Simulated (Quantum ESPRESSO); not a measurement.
# Energy of N along an even scaling of the cell

System: N (8 atoms in the cell).
Method: Kohn-Sham DFT of a periodic cell, PBE, SSSP 1.3 efficiency PBE, no spin polarisation (Quantum ESPRESSO 7.5).

The 7 runs differ only in the geometry, by an even scaling of the cell at fixed fractional positions. The structure derives from a Materials Project entry.

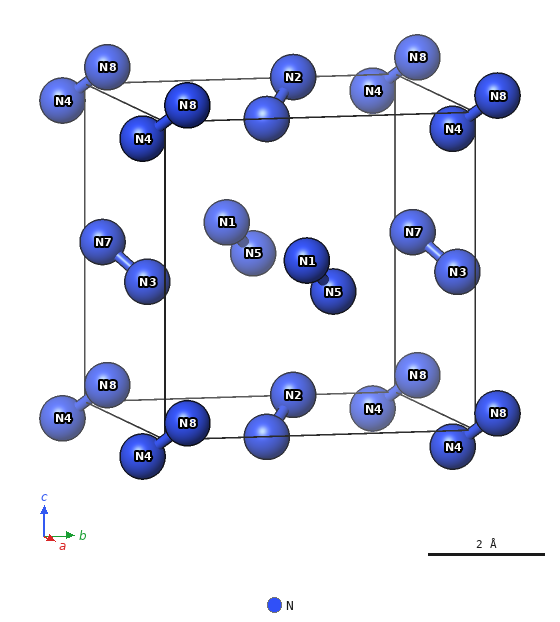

Figure 1. The structure of run 4 (ball-and-stick view of the cell of the calculation, seen slightly off an axis; atoms are numbered from 1 in the order of the input). An atom can appear more than once, as a periodic image.

## Input of run 4
```
&CONTROL
  calculation = 'scf'
  prefix = 'pwscf'
  outdir = './tmp'
  pseudo_dir = './pseudo'
  tstress = .true.
  disk_io = 'nowf'
/
&SYSTEM
  ibrav = 0
  nat = 8
  ntyp = 1
  ecutwfc = 60
  ecutrho = 480
  nbnd = 28
  occupations = 'smearing'
  smearing = 'fd'
  degauss = 0.00367493
/
&ELECTRONS
  conv_thr = 1.6d-09
  electron_maxstep = 120
  mixing_beta = 0.5
/
ATOMIC_SPECIES
N     14.0070 N.pbe-n-radius_5.UPF
CELL_PARAMETERS angstrom
   5.5605176600    0.0000000000    0.0000000000
   0.0000000000    5.5605176600    0.0000000000
   0.0000000000    0.0000000000    5.5605176600
ATOMIC_POSITIONS crystal
N      0.0573973300    0.4426026700    0.5573973300
N      0.4426026700    0.5573973300    0.0573973300
N      0.5573973300    0.0573973300    0.4426026700
N      0.9426026700    0.9426026700    0.9426026700
N      0.9426026700    0.5573973300    0.4426026700
N      0.5573973300    0.4426026700    0.9426026700
N      0.4426026700    0.9426026700    0.5573973300
N      0.0573973300    0.0573973300    0.0573973300
K_POINTS automatic
5 5 5 0 0 0
```

Command:
```bash
OMP_NUM_THREADS=1 mpirun -n 2 pw.x -nk 2 -in pw.in > pw.out
```

Lattice vectors (Å) and fractional positions of run 4:
```
   5.560518    0.000000    0.000000
   0.000000    5.560518    0.000000
   0.000000    0.000000    5.560518
N   0.057397  0.442603  0.557397
N   0.442603  0.557397  0.057397
N   0.557397  0.057397  0.442603
N   0.942603  0.942603  0.942603
N   0.942603  0.557397  0.442603
N   0.557397  0.442603  0.942603
N   0.442603  0.942603  0.557397
N   0.057397  0.057397  0.057397
```

Run 5 differs from it as follows:
```diff
-   5.5605176600    0.0000000000    0.0000000000
-   0.0000000000    5.5605176600    0.0000000000
-   0.0000000000    0.0000000000    5.5605176600
+   5.5973433535    0.0000000000    0.0000000000
+   0.0000000000    5.5973433535    0.0000000000
+   0.0000000000    0.0000000000    5.5973433535
```

## Results, with one run withheld

| run | volume per atom (Å³) | free energy per atom, from the lowest run given (meV) | pressure (GPa) | gap on the mesh (eV) |
| --- | --- | --- | --- | --- |
| 1 | 20.201 | 25.02 | 5.74 | 7.40 |
| 2 | 20.631 | 11.75 | 3.74 | 7.35 |
| 3 | 21.061 | 3.56 | 1.94 | 7.30 |
| 4 | 21.491 | 0.00 | 0.31 | 7.25 |
| 5 | 21.921 | ? | ? | ? |
| 6 | 22.351 | 5.04 | −2.52 | 7.14 |
| 7 | 22.780 | 12.91 | −3.74 | 7.09 |

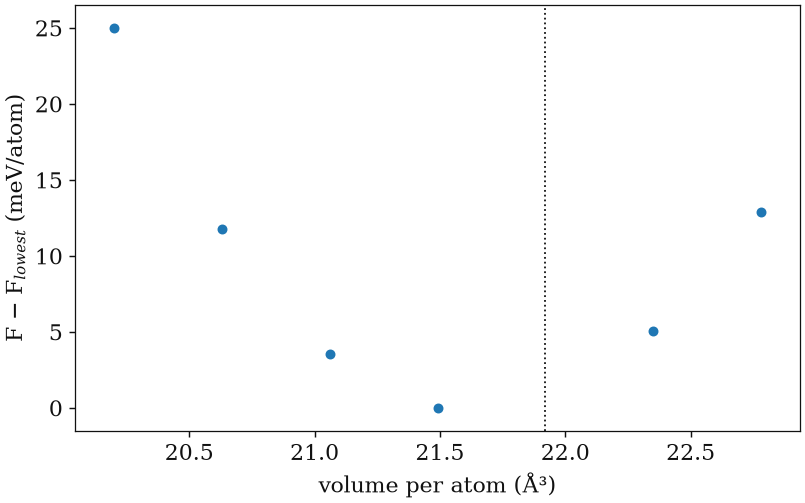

Figure 2. Free energy per atom of the runs given; the dotted line marks run 5.

What should run 5 give?

A cubic polynomial in V^(−2/3) (the Birch–Murnaghan form), fitted to the 6 runs given, misses them by at most 0.01 meV per atom. With x = V^(−2/3) − 0.12979 Å⁻², it reads F = 0.46169 + 1401.2 x + 6.9463e+05 x² − 4.4698e+05 x³ (meV per atom). At run 5 it gives 0.62 meV per atom, and the run itself gives 0.62. The slope of the fit gives a pressure −dF/dV of −0.96 GPa there, and the run prints −1.18 GPa. The two needn't agree exactly: the fit is approximate, and the printed stress is taken on a finite basis. The fit has its minimum at 21.638 Å³ per atom, where V d²F/dV² gives 76 GPa. Cell shape and fractional positions are held, so this is the stiffness under even scaling; the relaxed bulk modulus wasn't computed and can be far lower in a crystal of layers, chains or molecules like this one. The gap on the mesh goes, without turning, from 7.40 eV in run 1 to 7.09 eV in run 7; run 5 has 7.20 eV. These are gaps of this functional on this mesh, which can miss the band edges; they aren't the measured gap.

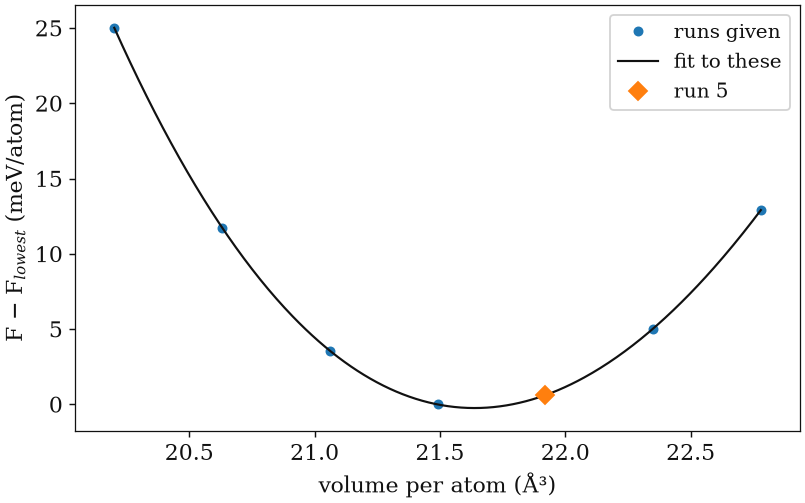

Figure 3. The fit and the withheld run.

## Some lines of the output (run 5)
```
[...]
     total energy              =    -161.52194454 Ry
     total energy              =    -161.53770109 Ry
     total energy              =    -161.53726354 Ry
     total energy              =    -161.53738686 Ry
     total energy              =    -161.53756054 Ry
     total energy              =    -161.53758831 Ry
     total energy              =    -161.53759385 Ry
     total energy              =    -161.53759511 Ry
     total energy              =    -161.53759556 Ry
     the Fermi energy is    -3.4530 ev
!    total energy              =    -161.53759556 Ry
     The total energy is F=E-TS. E is the sum of the following terms:
     Computing stress (Cartesian axis) and pressure
          total   stress  (Ry/bohr**3)                   (kbar)     P=      -11.77
```

Timing: 7 timed runs behind this (PBE single point; inputs of 8 atoms) took 22 to 30 s of wall time each (median 25 s), on 2 MPI ranks of Intel Xeon 6975P-C (Granite Rapids). The hosts were shared with other jobs, which can slow a run.
